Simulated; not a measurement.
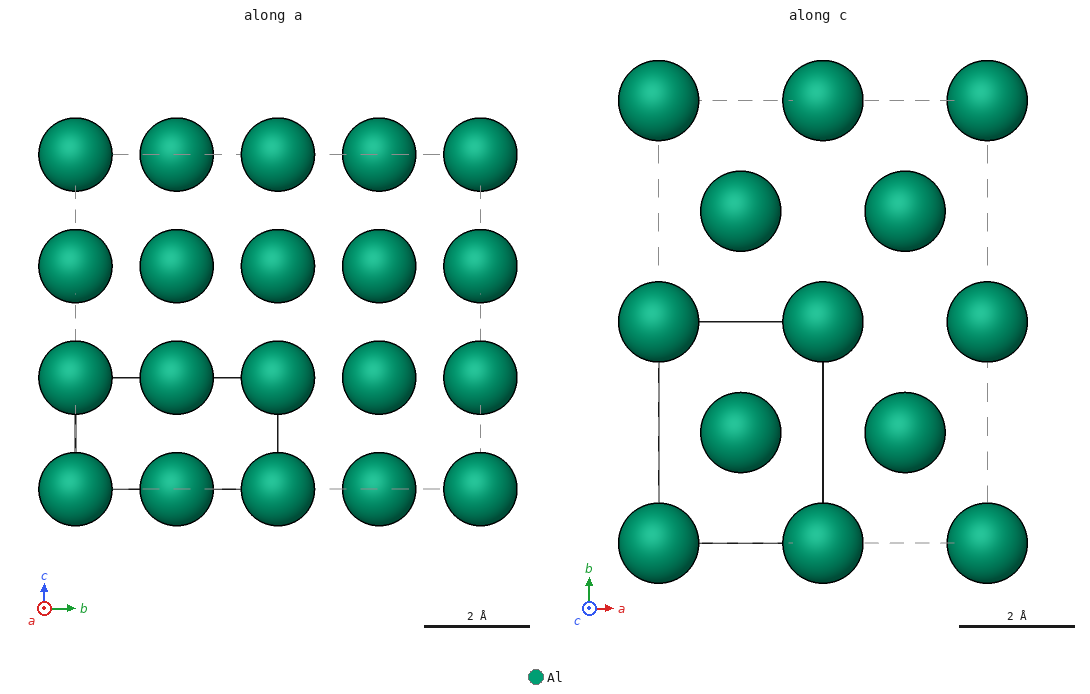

Crystal structure, spheres-only style, seen along the a axis and along the c axis. The structure is repeated 2×2×3 times; solid lines mark one simulation cell.

The program read this input:
```yaml
crystal:
  lattice:
    - [3.8676927454, 0.0, 0.0101541575]
    - [0.0, 3.8677060746, 0.0]
    - [-1.9282564934, 0.0, 2.1254381833]
  atoms:
    - { symbol: Al, position: [0.0, 0.0, 0.0] }
    - { symbol: Al, position: [0.5, 0.5, 0.0] }
basis:
  ecutwfc: 420
kpoints:
  mp_grid: { grid: [9, 9, 16] }
hamiltonian:
  xc: pbe
scf:
  occupations: { method: gaussian, width: 0.1 }
output:
  forces: true
  stress: true
  eigenvalues: true
```
Run as:
```sh
dft run input.yaml --threads 4 --pin off --max-ram 10240MiB --backend cpu --events-out ev --progress --plain --runs-dir out
```

Method used: unnamed code, DFT PBE, scalar-relativistic, plane waves, PAW. It ran with plane waves up to 420 eV, a 9×9×16 grid in reciprocal space, Gaussian smearing of 0.1 eV, no spin polarisation.

How large a gap does the method give, if there is one?

No gap: in this calculation bands cross the Fermi level.

What pressure does the calculation give for this cell?

The computed pressure is 3.7 GPa (compressed: it would expand). The stress isn't hydrostatic: its largest component is 5.6 GPa in size.

The initial geometry was a structure based on an entry of the Crystallography Open Database. The cell was then strained or its atoms displaced on purpose. It was run through an electronic-structure code as a DFT input.

The PBE single point behind this (2 atoms in its input) took 0.93 s (wall time) on 4 threads of Intel Xeon Platinum 8488C (Sapphire Rapids), with a peak memory of 0.44 GiB. The host was shared, and the program was a development build.
